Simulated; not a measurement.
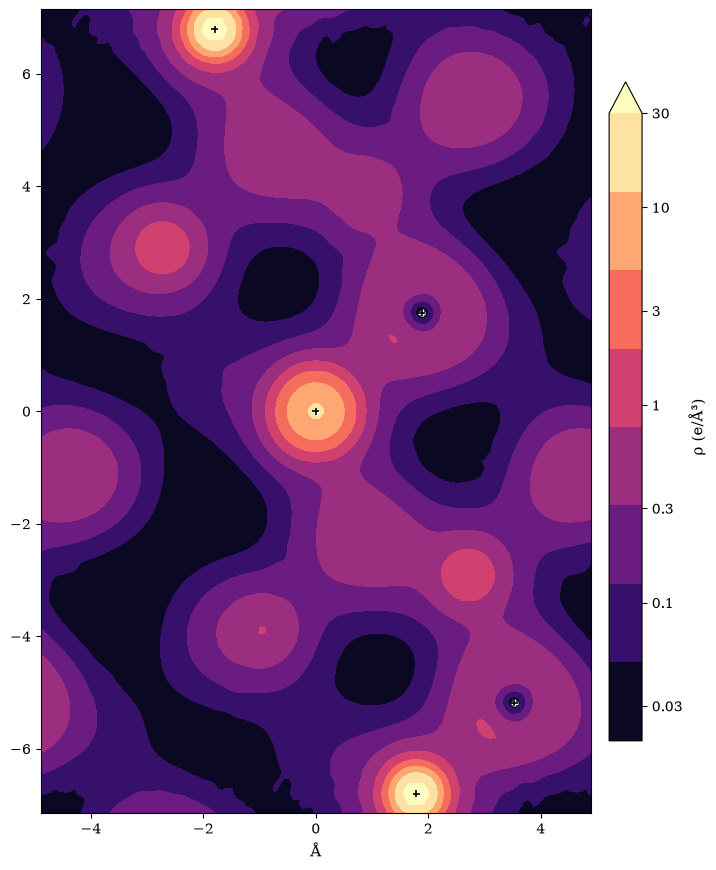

The valence charge density (pseudo) on a plane through atoms (crosses mark nuclei in the plane).

Method: DFT PBE, scalar-relativistic, plane waves, PAW.

Candidates:
A. InGaP₂, a = 9.08 Å, b = 9.08 Å, c = 9.08 Å, α = 72.36°, β = 72.36°, γ = 72.36°. Space group R3m; a structure from a database of computed crystals, not necessarily the ambient phase.
B. ZnSe, a = 4.01 Å, b = 14.02 Å, c = 5.67 Å, α = 90.00°, β = 90.00°, γ = 90.00°. Space group Pmn2₁; not relaxed (largest force 1.1 eV/Å).

Which system is this?

Candidate A: InGaP₂ on the (11̄0) plane of the calculation cell, which holds In, Ga and P. Ga–P (2.38 Å): ρ at the midpoint is about 0.53 e/Å³. In–P (2.58 Å): ρ is about 0.43 e/Å³ halfway.

Of two timed runs behind this (PBE single point), the shorter took 4.3 s of wall time and the longer 72 s, on 2 to 4 threads of AMD EPYC 9R45 (Zen 5) or Arm Neoverse V2. Shared hosts; development build.
